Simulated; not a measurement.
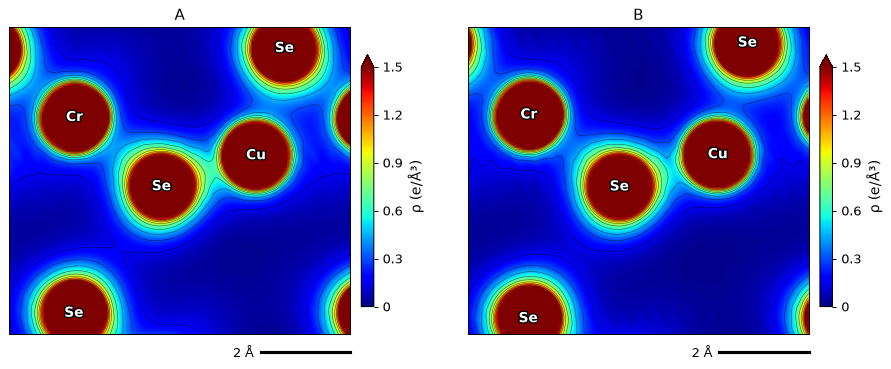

CrCuSe2. The valence pseudo-density of two cells that differ in size, on the (101̄) plane of each (indices in the axes of the calculation cell), at one length scale and on one colour scale; one has 17.8 and the other 20.0 Å³ an atom.

The calculation used Kohn-Sham DFT of a periodic cell, PBEsol, built-in PAW.

In a PAW calculation such maps are meaningful between the atoms, not at the nuclei.

The larger cell:

```cif
data_structure
_symmetry_space_group_name_H-M 'P 1'
_symmetry_Int_Tables_number 1
_cell_length_a 3.7481
_cell_length_b 6.9298
_cell_length_c 3.7481
_cell_angle_alpha 105.690
_cell_angle_beta 60.000
_cell_angle_gamma 105.690
_cell_volume 80.09
loop_
_atom_site_label
_atom_site_type_symbol
_atom_site_fract_x
_atom_site_fract_y
_atom_site_fract_z
_atom_site_occupancy
Se1 Se 0.26100 0.78300 0.26100 1
Se2 Se 0.73900 0.21700 0.73900 1
Cu1 Cu 0.85600 0.56800 0.85600 1
Cr1 Cr 0.00000 0.00000 0.00000 1
```

The smaller cell: a = 3.601 Å, b = 6.658 Å, c = 3.601 Å, α = 105.69°, β = 60.00°, γ = 105.69°.

Which is the denser cell? Describe the effect of the change.

Panel A is the smaller cell, by 11 % in volume. From the larger cell to the smaller, the shortest Cu–Se contact goes from 2.31 to 2.22 Å, and the density at its midpoint from 0.57 to 0.67 e/Å³; Cr–Se goes from 2.59 to 2.49 Å, and the density at its midpoint from 0.39 to 0.46 e/Å³; the pressure goes from −7 to 2.9 GPa; the largest moment (Cr) goes from 2.9 to 2.7 μB.

Time and hardware: of two timed runs behind this (PBEsol single point; inputs of 4 atoms), the shorter took 53 s of wall time and the longer 75 s, on 2 threads of AMD EPYC 7R43 (Zen 3). Launch command: `dft run input.yaml --threads 2 --pin off --max-ram 5632MiB --backend cpu --events-out ev --progress --plain --runs-dir out`. The hosts were shared with other jobs. The program was a development build.
